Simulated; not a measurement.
## Run report: Ti18HO36 (charge +1), single-point calculation (part 3 of 3)

The same run, continued: Ti18HO36 (defect cell, 55 atoms in the cell, total charge +1); DFT PBE, scalar-relativistic, plane waves, PAW, spin-polarised; cutoff 420 eV, 2×1×2 k-mesh, Gaussian smearing of 0.05 eV, collinear spins. The structure derives from a Materials Project entry.

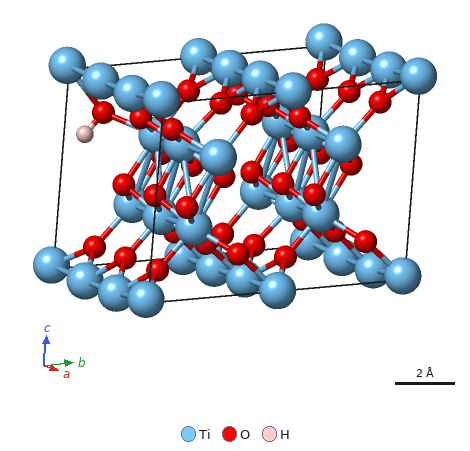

Fig. 1: The structure (ball-and-stick view of the cell of the calculation, seen slightly off an axis). An atom can appear more than once, as a periodic image.

### Log, continued
```
  k-point 0 ↑: bands = ["-48.8146", "-48.7928", "-48.7560", "-48.7305", "-48.6790", "-48.6619", "-48.5395", "-48.5082", "-48.5040", "-48.4800", ... 62 levels left out ..., "-10.5282", "-9.7874", "-9.3938", "-9.3066", "-9.0060", "-8.9911", "-8.9261", "-8.9144", "-8.9052", "-8.8913", "-8.8202", "-8.8001", "-8.7754", "-8.7239", "-8.6953", "-8.6519", "-8.5970", "-8.5844", "-8.5664", "-8.4757", "-8.4580", "-8.4247", "-8.4100", "-8.3995", "-8.3774", "-8.3587", "-8.3560", "-8.3483", "-8.3475",
      "-8.2990", "-8.2875", "-8.2541", "-8.2428", "-8.2143", "-8.1444", "-7.9802", "2.0457", "2.8556", "3.0105", "3.0966", "3.2931", "3.4859", "3.5161", "3.5577", "3.6101", "3.6143", "3.6496", "3.6695", "3.6765", "3.6925", "3.7191", "3.7373", "3.7559", "3.8466", "3.8508", "3.8692", "3.8983", "3.9162", "3.9435", "3.9680", "3.9839", "4.0179", "4.0390", "4.0670", "4.1622", "4.2050", "4.2489", "4.3454", "4.3602",
      "4.3829", "4.4386", "4.4743", "4.5711", "4.6245", "4.6329", "4.6671", "4.6938", "4.7190", "4.7611", "4.7714", "4.8153", "4.8523", "4.8900", "4.9997", "5.0193", "5.0246", "5.0708", "5.1274", "5.1462", "5.1670", "5.1819", "5.2014", "5.3170", "5.5011", "5.6705", "5.7258", "5.7447", "5.7850", "5.8255", "5.8388", "5.8592", "5.9809", "6.0152", "6.0264", "6.0606", "6.0923", "6.1813", "6.1853", "6.1927",
      "6.2327", "6.2478", "6.2616", "6.3061", "6.3285", "6.3538", "6.3686", "6.4066", "6.4415", "6.4609", "6.5787", "6.6630", "6.7446", "6.7661", "6.8162", "6.8376", "6.8708", "6.9164", "6.9374", "7.0070", "7.0619", "7.0921", "7.1364", "7.1507", "7.1698", "7.2060", "7.2214", "7.2470", "7.3218", "7.3501", "7.3913", "7.4939", "7.6173", "7.6761", "7.8757", "10.1957", "10.2169", "10.4568", "10.5035", "10.6227",
      "10.6360", "10.6370", "10.6853", "10.6950", "10.7134", "10.7379", "10.7639", "10.8254", "10.8560", "10.9525", "10.9732", "11.0438", "11.0568", "11.0897", "11.1024", "11.1089", "11.1194", "11.1684", "11.2069", "11.2432", "11.2594", "11.2856", "11.3155", "11.3534", "11.3989", "11.4047", "11.4395", "11.4712", "11.5026", "11.5173", "11.6349", "11.6865", "11.7094", "11.7221", "11.7335", "11.7497", "11.7704", "11.7860", "11.8162", "11.8187",
      "11.8436", "11.8718", "11.9360", "11.9802", "11.9908", "12.0836", "12.1299", "12.1851", "12.5953", "13.0934", "13.2652"]
  k-point 1 ↑: bands = ["-48.8145", "-48.7928", "-48.7560", "-48.7305", "-48.6789", "-48.6619", "-48.5396", "-48.5082", "-48.5040", "-48.4800", ... 62 levels left out ..., "-10.5084", "-9.5530", "-9.4558", "-9.4090", "-9.2419", "-8.9692", "-8.9603", "-8.8951", "-8.8794", "-8.8661", "-8.8605", "-8.8214", "-8.7817", "-8.7613", "-8.7437", "-8.6349", "-8.5920", "-8.5378", "-8.5243", "-8.4717", "-8.4572", "-8.4351", "-8.4208", "-8.4101", "-8.4052", "-8.3654", "-8.3445", "-8.3288", "-8.3107",
      "-8.2822", "-8.2560", "-8.2537", "-8.2468", "-8.1507", "-8.0646", "-8.0372", "2.0460", "2.7195", "3.0111", "3.2780", "3.3549", "3.3960", "3.4673", "3.5217", "3.5811", "3.6006", "3.6337", "3.6594", "3.6863", "3.7131", "3.7368", "3.7553", "3.7915", "3.8081", "3.8386", "3.9262", "3.9394", "3.9706", "3.9988", "4.0160", "4.0340", "4.0784", "4.1034", "4.1188", "4.1320", "4.1515", "4.2069", "4.2519", "4.2834",
      "4.3264", "4.4068", "4.4135", "4.4286", "4.4777", "4.6263", "4.6764", "4.6944", "4.7419", "4.7649", "4.7956", "4.8360", "4.8605", "4.9202", "4.9690", "4.9952", "5.0142", "5.0468", "5.1071", "5.1275", "5.1591", "5.1766", "5.3728", "5.5442", "5.5701", "5.5864", "5.5961", "5.6236", "5.6794", "5.8657", "5.8792", "5.9441", "6.0156", "6.0447", "6.0677", "6.0892", "6.1166", "6.1460", "6.1882", "6.2103",
      "6.2534", "6.3089", "6.3328", "6.3433", "6.4017", "6.4118", "6.4309", "6.4686", "6.4832", "6.5325", "6.5535", "6.6127", "6.6612", "6.7109", "6.7153", "6.7795", "6.8525", "6.9252", "6.9691", "7.0105", "7.0686", "7.1129", "7.1274", "7.1485", "7.2093", "7.2251", "7.2441", "7.2502", "7.2603", "7.3461", "7.3796", "7.4158", "7.5936", "7.6724", "7.7656", "10.2466", "10.2728", "10.3880", "10.4492", "10.5558",
      "10.6027", "10.6333", "10.6497", "10.6804", "10.6935", "10.7050", "10.7550", "10.8080", "10.8936", "10.9162", "10.9317", "10.9664", "11.0282", "11.0747", "11.0924", "11.1298", "11.1437", "11.1763", "11.2135", "11.2581", "11.2744", "11.3189", "11.3500", "11.3571", "11.3705", "11.4112", "11.4540", "11.4694", "11.5154", "11.5333", "11.6000", "11.6457", "11.6784", "11.7141", "11.7300", "11.7647", "11.7784", "11.7925", "11.8215", "11.8581",
      "11.8735", "11.9600", "11.9705", "12.0013", "12.0463", "12.1389", "12.1677", "12.3212", "12.4952", "12.9891", "13.2331"]
  k-point 2 ↑: bands = ["-48.8135", "-48.7940", "-48.7541", "-48.7332", "-48.6781", "-48.6617", "-48.5389", "-48.5052", "-48.5013", "-48.4866", ... 62 levels left out ..., "-10.5136", "-9.6053", "-9.5023", "-9.2125", "-9.1886", "-9.1167", "-9.0718", "-8.9293", "-8.8894", "-8.8134", "-8.7757", "-8.7352", "-8.7331", "-8.7074", "-8.6803", "-8.6708", "-8.6459", "-8.6323", "-8.5462", "-8.4993", "-8.4953", "-8.4503", "-8.4322", "-8.4193", "-8.4079", "-8.3658", "-8.3357", "-8.3153", "-8.3057",
      "-8.2836", "-8.2496", "-8.2291", "-8.1736", "-8.1139", "-8.1045", "-8.0822", "2.0568", "3.1631", "3.1752", "3.2060", "3.2224", "3.2730", "3.2835", "3.3799", "3.3904", "3.4238", "3.4761", "3.5006", "3.5572", "3.6121", "3.7426", "3.7658", "3.7954", "3.8074", "3.8899", "3.9183", "3.9582", "3.9799", "4.0365", "4.0479", "4.0578", "4.0790", "4.0966", "4.1340", "4.1449", "4.1795", "4.2101", "4.2456", "4.2784",
      "4.2855", "4.3379", "4.3461", "4.4272", "4.4506", "4.4736", "4.4993", "4.6437", "4.8201", "4.8440", "4.9635", "4.9824", "5.0615", "5.0843", "5.0983", "5.1417", "5.1893", "5.2537", "5.2957", "5.3251", "5.5351", "5.5850", "5.5891", "5.6578", "5.6643", "5.6954", "5.7181", "5.7674", "5.7903", "5.8179", "5.8656", "5.9053", "5.9199", "5.9525", "5.9677", "6.0124", "6.0545", "6.0727", "6.0929", "6.1111",
      "6.1282", "6.1407", "6.1745", "6.1964", "6.2164", "6.2544", "6.2904", "6.3421", "6.4211", "6.4708", "6.5358", "6.5760", "6.6019", "6.6916", "6.7182", "6.7459", "6.8079", "6.8660", "6.9374", "6.9865", "7.0274", "7.0570", "7.0923", "7.1241", "7.1598", "7.1734", "7.1999", "7.2260", "7.2646", "7.2783", "7.3659", "7.6154", "7.6362", "7.6862", "7.7792", "10.4106", "10.4790", "10.4925", "10.5414", "10.5736",
      "10.5955", "10.6082", "10.6671", "10.7139", "10.7497", "10.7635", "10.7812", "10.8390", "10.8562", "10.8732", "10.9304", "10.9634", "11.0027", "11.0231", "11.0707", "11.0894", "11.1239", "11.2022", "11.2426", "11.2773", "11.2953", "11.3194", "11.3532", "11.4512", "11.4567", "11.4704", "11.5255", "11.5422", "11.5428", "11.5568", "11.5906", "11.6082", "11.6348", "11.6378", "11.6609", "11.6797", "11.7139", "11.7460", "11.7555", "11.7867",
      "11.8238", "11.8823", "11.9448", "11.9758", "12.0157", "12.0610", "12.1295", "12.4405", "12.4664", "13.1974", "13.2769"]
  k-point 3 ↓: bands = ["-48.8135", "-48.7940", "-48.7541", "-48.7332", "-48.6781", "-48.6617", "-48.5389", "-48.5052", "-48.5013", "-48.4866", ... 62 levels left out ..., "-10.5013", "-9.4069", "-9.3543", "-9.2410", "-9.2290", "-9.2012", "-9.1530", "-9.0712", "-8.9807", "-8.9190", "-8.8873", "-8.7398", "-8.7116", "-8.6993", "-8.6782", "-8.6632", "-8.6538", "-8.6331", "-8.5550", "-8.5258", "-8.5158", "-8.4261", "-8.4060", "-8.3989", "-8.3657", "-8.3142", "-8.3062", "-8.2827", "-8.2526",
      "-8.2417", "-8.1860", "-8.1835", "-8.1721", "-8.1454", "-8.1416", "-8.0827", "2.0600", "3.0732", "3.0969", "3.2024", "3.2120", "3.2819", "3.3022", "3.4231", "3.4668", "3.5041", "3.5276", "3.5638", "3.5780", "3.6225", "3.6927", "3.7387", "3.7740", "3.8107", "3.8471", "3.8573", "3.8921", "3.9443", "3.9719", "4.0020", "4.0458", "4.0612", "4.0769", "4.0900", "4.1281", "4.1316", "4.1724", "4.2492", "4.2585",
      "4.3315", "4.3519", "4.4191", "4.4309", "4.4719", "4.5216", "4.5608", "4.6599", "4.8370", "4.8784", "4.8920", "4.9961", "5.0633", "5.1171", "5.1679", "5.2203", "5.2579", "5.3181", "5.3885", "5.4170", "5.4883", "5.5094", "5.5511", "5.5795", "5.5954", "5.6635", "5.7042", "5.7447", "5.7613", "5.8404", "5.8525", "5.8651", "5.9011", "5.9104", "5.9496", "5.9946", "6.0034", "6.0738", "6.0975", "6.1233",
      "6.1704", "6.2036", "6.2466", "6.3067", "6.3401", "6.3497", "6.3819", "6.4018", "6.4258", "6.4543", "6.5622", "6.5661", "6.6119", "6.6409", "6.6623", "6.7053", "6.7296", "6.8143", "6.8335", "6.8637", "6.8828", "6.9244", "7.0668", "7.1279", "7.1800", "7.2195", "7.3084", "7.3107", "7.3679", "7.4158", "7.4576", "7.5657", "7.5973", "7.6305", "7.7286", "10.3737", "10.4406", "10.4846", "10.4992", "10.5199",
      "10.5597", "10.6011", "10.6187", "10.6408", "10.7142", "10.7644", "10.7995", "10.8433", "10.8645", "10.9133", "10.9214", "10.9660", "11.0060", "11.0258", "11.0461", "11.0919", "11.1151", "11.2195", "11.2556", "11.2713", "11.2911", "11.3405", "11.3573", "11.3681", "11.3895", "11.4536", "11.4789", "11.5097", "11.5218", "11.5416", "11.5817", "11.5888", "11.6191", "11.6373", "11.6739", "11.7497", "11.7898", "11.7968", "11.8251", "11.8789",
      "11.9502", "11.9750", "11.9813", "12.0514", "12.1111", "12.1198", "12.1638", "12.3049", "12.3280", "13.1831", "13.1917"]
--- Löwdin populations: 55 sites ---
  site symbol       q [e]    m [muB]
     0     Ti     10.6497    -0.0000
     1     Ti     10.6374     0.0000
     2     Ti     10.6347     0.0000
     3     Ti     10.6330     0.0000
     4     Ti     10.6480    -0.0000
     5     Ti     10.6393     0.0000
     6     Ti     10.6359    -0.0000
     7     Ti     10.6399     0.0000
     8     Ti     10.6344     0.0000
     9     Ti     10.6313     0.0000
    10     Ti     10.6324    -0.0000
    11     Ti     10.6374     0.0000
    12     Ti     10.6155     0.0000
    13     Ti     10.6117    -0.0000
    14     Ti     10.6008     0.0000
    15     Ti     10.6068     0.0000
    16     Ti     10.6015    -0.0000
    17     Ti     10.6060    -0.0000
    18      O      6.6417    -0.0000
    19      O      6.6389    -0.0000
    20      O      6.6337    -0.0000
    21      O      6.6360    -0.0000
    22      O      6.6410     0.0000
    23      O      6.6408    -0.0000
    24      O      6.6014     0.0000
    25      O      6.6334    -0.0000
    26      O      6.5684    -0.0000
    27      O      6.5947    -0.0000
    28      O      6.5692     0.0000
    29      O      6.5940    -0.0000
    30      O      6.6482    -0.0000
    31      O      6.6485    -0.0000
    32      O      6.6488    -0.0000
    33      O      6.6475    -0.0000
    34      O      6.6468     0.0000
    35      O      6.6296    -0.0000
    36      O      6.7082     0.0000
    37      O      6.6511     0.0000
    38      O      6.6399    -0.0000
    39      O      6.6520    -0.0000
    40      O      6.6404     0.0000
    41      O      6.6532    -0.0000
    42      O      6.6147     0.0000
    43      O      6.5855    -0.0000
    44      O      6.5958    -0.0000
    45      O      6.5808    -0.0000
    46      O      6.6177     0.0000
    47      O      6.5940    -0.0000
    48      O      6.6353    -0.0000
    49      O      6.6378    -0.0000
    50      O      6.6380    -0.0000
    51      O      6.6259    -0.0000
    52      O      6.6336    -0.0000
    53      O      6.6365    -0.0000
    54      H      0.6058    -0.0000
  spilling = 0.003462 (of n_electrons = 432.000000)
--- Bader charges: 55 sites ---
  site symbol  charge [e]  shift [e]    m [muB]
     0     Ti      2.2449     0.0047     0.0000
     1     Ti      2.2656     0.0038     0.0000
     2     Ti      2.2632     0.0038     0.0000
     3     Ti      2.2647     0.0037     0.0000
     4     Ti      2.2465     0.0045     0.0000
     5     Ti      2.2647     0.0038     0.0000
     6     Ti      2.2663     0.0037     0.0000
     7     Ti      2.2632     0.0040     0.0000
     8     Ti      2.2646     0.0039     0.0000
     9     Ti      2.2642     0.0037     0.0000
    10     Ti      2.2675     0.0038     0.0000
    11     Ti      2.2635     0.0039     0.0000
    12     Ti      2.2792     0.0043     0.0000
    13     Ti      2.3016     0.0037     0.0000
    14     Ti      2.2995     0.0034     0.0000
    15     Ti      2.2942     0.0035     0.0000
    16     Ti      2.2999     0.0035     0.0000
    17     Ti      2.2939     0.0035     0.0000
    18      O     -1.1453     0.0021     0.0000
    19      O     -1.1390     0.0019     0.0000
    20      O     -1.1355     0.0019     0.0000
    21      O     -1.1398     0.0019     0.0000
    22      O     -1.1444     0.0021     0.0000
    23      O     -1.1400     0.0020     0.0000
    24      O     -1.0983     0.0021     0.0000
    25      O     -1.1192     0.0016     0.0000
    26      O     -1.0659     0.0027     0.0000
    27      O     -1.0862     0.0020     0.0000
    28      O     -1.0684     0.0025     0.0000
    29      O     -1.0853     0.0019     0.0000
    30      O     -1.1419     0.0018     0.0000
    31      O     -1.1412     0.0018     0.0000
    32      O     -1.1402     0.0019     0.0000
    33      O     -1.1402     0.0018     0.0000
    34      O     -1.1412     0.0019     0.0000
    35      O     -1.1325     0.0025     0.0000
    36      O     -1.2358     0.0019     0.0000
    37      O     -1.1456     0.0018     0.0000
    38      O     -1.1358     0.0019     0.0000
    39      O     -1.1452     0.0018     0.0000
    40      O     -1.1365     0.0019     0.0000
    41      O     -1.1454     0.0018     0.0000
    42      O     -1.1005     0.0019     0.0000
    43      O     -1.0811     0.0021     0.0000
    44      O     -1.0882     0.0020     0.0000
    45      O     -1.0758     0.0021     0.0000
    46      O     -1.1025     0.0018     0.0000
    47      O     -1.0891     0.0020     0.0000
    48      O     -1.1381     0.0020     0.0000
    49      O     -1.1410     0.0020     0.0000
    50      O     -1.1422     0.0020     0.0000
    51      O     -1.1291     0.0019     0.0000
    52      O     -1.1387     0.0021     0.0000
    53      O     -1.1399     0.0020     0.0000
    54      H      0.6078     0.0019     0.0000
  estimated error of the sums over rays = 5.7e-4 e
```

### Key numbers

```json
{"quantity": "outcome", "value": "converged"}
{"quantity": "electrons treated", "value": "432"}
{"quantity": "free energy", "value": "−65520.4782 eV"}
{"quantity": "Fermi energy", "value": "9.036 eV"}
{"quantity": "gap on the k-point mesh", "value": "2.32 eV"}
{"quantity": "net moment of the cell", "value": "0.00 μB"}
{"quantity": "integrated absolute moment", "value": "0.00 μB"}
{"quantity": "largest force (length of the vector)", "value": "0.539 eV/Å"}
{"quantity": "hardware", "value": "8 threads of Arm Neoverse N1, 98 GiB of memory available, shared host"}
{"quantity": "wall time", "value": "2.9 min (CPU time 22 min)"}
{"quantity": "peak memory", "value": "5 GiB"}
```

Warnings of the run: starting moments were lost or changed. The cell is charged and computed with a neutralising background, so its energy and pressure depend on the cell and aren't those of a real crystal. The mesh needn't hold the band edges, so the true gap of this method can differ. The k-point mesh may be coarse for a cell of this size, so the results may not be converged.
